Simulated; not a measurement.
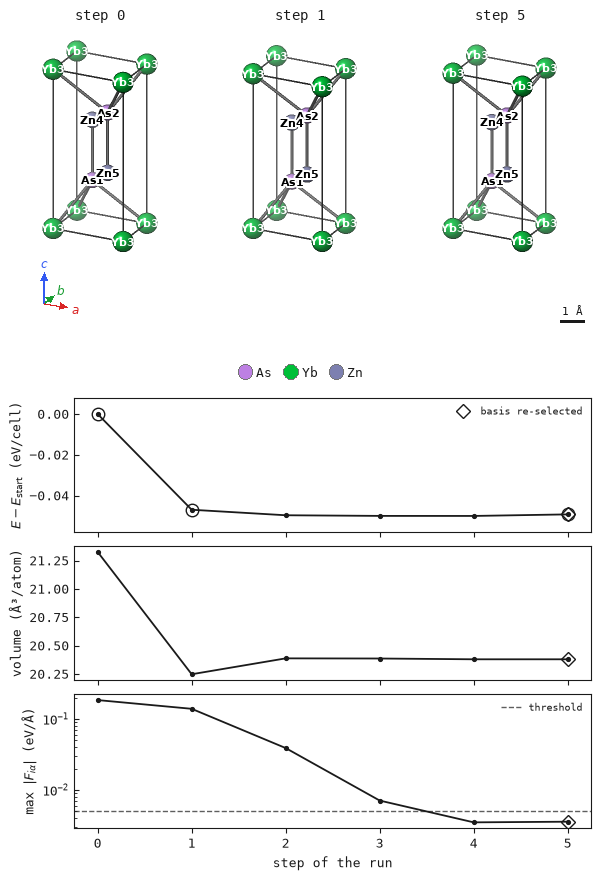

Frames of a relaxation of crystalline YbZn$_{2}$As$_{2}$ (set up in P-3m1), marked on the history of the run. Style: ball-and-stick. Shown: the cell of the calculation, slightly off an axis.

Level of theory: DFT r2SCAN, scalar-relativistic, plane waves, PAW.

Input file:
```yaml
crystal:
  lattice:
    - [4.19751095, 0.0, 0.0]
    - [-2.09875547, 3.63515111, 0.0]
    - [0.0, 0.0, 6.98811979]
  atoms:
    - { symbol: As, position: [0.3333333333, 0.6666666667, 0.254904] }
    - { symbol: As, position: [0.6666666667, 0.3333333333, 0.745096] }
    - { symbol: Yb, position: [0.0, 0.0, 0.0] }
    - { symbol: Zn, position: [0.3333333333, 0.6666666667, 0.633612] }
    - { symbol: Zn, position: [0.6666666667, 0.3333333333, 0.366388] }
basis:
  ecutwfc: 500
kpoints:
  mp_grid: { grid: [9, 9, 6] }
hamiltonian:
  xc: r2scan
scf:
  occupations: { method: gaussian, width: 0.05 }
output:
  forces: true
  stress: true
  eigenvalues: true
  write_density: true
  write_potential: true
  elf: true
  volumetric_format: npy
relax:
  adjacent_minimum: "off"
  f_tol: 0.005
  max_steps: 80
  cell: { stress_tol: 0.05 }
```

Run as
```bash
dft run input.yaml --threads 8 --pin off --max-ram 14336MiB --backend cpu --events-out ev --progress --plain --runs-dir out
```

What happens along the run?

Answer. Over 4 accepted moves (5 points after the start) the energy falls by 49.2 meV per cell of the calculation. Largest force component: 0.18 eV/Å at the start, 0.0036 eV/Å at the end. The pressure goes from −2.92 to −0.01 GPa. The SCF was repeated once at an unchanged geometry on a basis and grid sized afresh for the cell, which shifted the energy by 0.8 meV per cell of the calculation at most. The largest moves relative to the cell, 0.008 Å, are those of Zn4 and Zn5. Zn5 goes along −c. Largest moves by element: Zn 0.008 Å, As 0.004 Å. Yb stays in place. Cell: a = b 4.198 → 4.155 Å (−1.0 %), c 6.988 → 6.815 Å (−2.5 %). Volume −4.4 %. Among the contacts that change: As1–Zn4 2.646 → 2.585 Å, As1–Yb3 3.008 → 2.964 Å, As1–Zn5 2.546 → 2.513 Å. The space group stays P-3m1 (No. 164). Energy changes below include the shifts from bases selected anew. From step 0 to 1: volume −5.1 %, energy −47.0 meV per cell of the calculation. From step 1 to 5: As atoms move most (0.02 Å), volume +0.7 %, energy −2.3 meV per cell of the calculation.

| step | E − E(0), meV/atom | largest force component, eV/Å | pressure, GPa | volume, Å³/atom | note |
| --- | --- | --- | --- | --- | --- |
| 0 | 0.00 | 0.1849 | -2.92 | 21.326 |  |
| 1 | -9.39 | 0.1393 | 0.31 | 20.248 |  |
| 2 | -9.93 | 0.0389 | 0.01 | 20.388 |  |
| 3 | -10.00 | 0.0071 | -0.03 | 20.386 |  |
| 4 | -10.00 | 0.0035 | -0.01 | 20.380 |  |
| 5 | -9.85 | 0.0036 | -0.01 | 20.380 | same geometry, new basis |

Limits of the set-up: 4f states are treated without a Hubbard U.

The r2SCAN cell relaxation behind this (5 atoms in its input) needed 38 s of wall time on 8 threads of Intel Xeon Platinum 8259CL (Skylake/Cascade Lake), with a peak memory of 1.2 GiB. The host was shared with other jobs. The program was a development build.
